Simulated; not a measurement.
System: SnSeS.

Input file:

```
crystal:
  lattice:
    - [3.76020271, 0.0, 0.0]
    - [-1.880101355, 3.2564310702, 0.0]
    - [0.0, 0.0, 6.36402501]
  atoms:
    - { symbol: Sn, position: [0.33333333, 0.66666667, 0.00764606] }
    - { symbol: Se, position: [0.0, 0.0, 0.7577104] }
    - { symbol: S, position: [0.66666667, 0.33333333, 0.23464454] }
basis:
  ecutwfc: 420
kpoints:
  mp_grid: { grid: [12, 12, 4] }
hamiltonian:
  xc: pbe
  dispersion: d3bj
scf:
  occupations: { method: gaussian, width: 0.02 }
output:
  forces: true
  stress: true
  eigenvalues: true
  write_density: true
  write_potential: true
  elf: true
  volumetric_format: npy
relax:
  adjacent_minimum: "off"
  f_tol: 0.005
  max_steps: 80
  cell: { stress_tol: 0.05 }
```

Launched as:

```sh
dft run input.yaml --threads 4 --pin off --max-ram 9216MiB --backend cpu --events-out ev --progress --plain --runs-dir out
```

Below, planes, directions and counts refer to the conventional cell (a = 3.75 Å, b = 3.75 Å, c = 5.91 Å, α = 90.00°, β = 90.00°, γ = 120.00°).

The fields are those of the relaxed geometry.

Space group P3m1; a cell that goes back to a database of computed crystals (as listed there, or changed since), not necessarily the ambient phase.

Computed with DFT PBE+D3(BJ), scalar-relativistic, plane waves, PAW.

> What can the converged valence pseudo-density and electron localisation function tell about the bonding?

Sn–S (2.62 Å): the density is about 0.41 e/Å³ at the midpoint; the ELF peaks at about 0.85 in the valence shell of S, 0.8 Å from its nucleus, and is about 0.55 at the midpoint.
Sn–Se (2.70 Å): ρ is about 0.4 e/Å³ halfway; the ELF is about 0.60 at the midpoint.

> Does the calculation give a band gap?

It is gapped, with a Kohn–Sham gap of 0.86 eV at the computed k-points, an upper bound to the gap of this method.

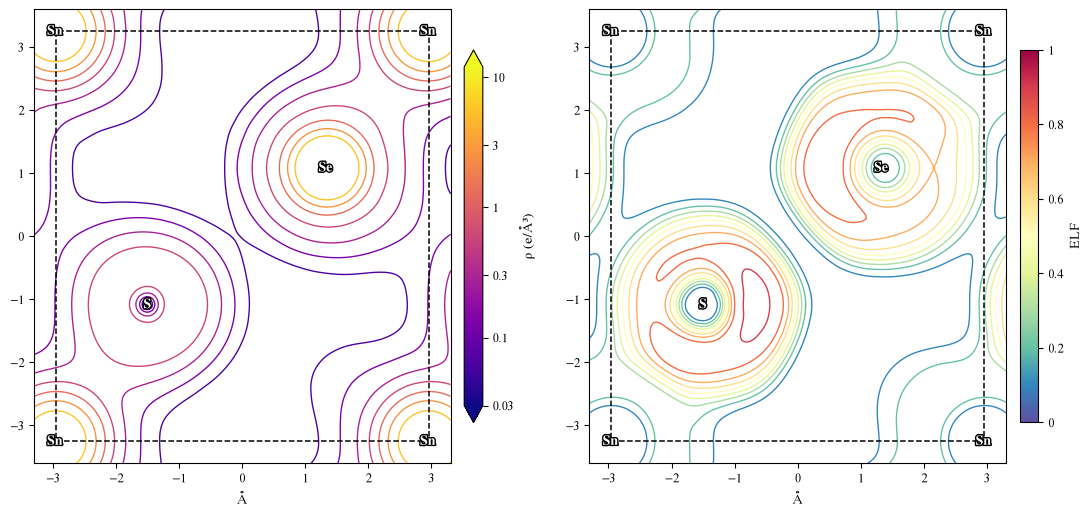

Computed valence pseudo-density and electron localisation function on the (110) plane of the conventional cell, in this order. 

Core electrons are frozen (PAW), and the valence fields are smoothed inside the atomic spheres.

Cost: a run of the PBE+D3(BJ) cell relaxation behind this (3 atoms in its input) took 30 s of wall time on 4 threads of Intel Xeon Platinum 8259CL (Skylake/Cascade Lake), with a peak memory of 0.6 GiB. The host was shared, so the time is rough. The program was a development build.
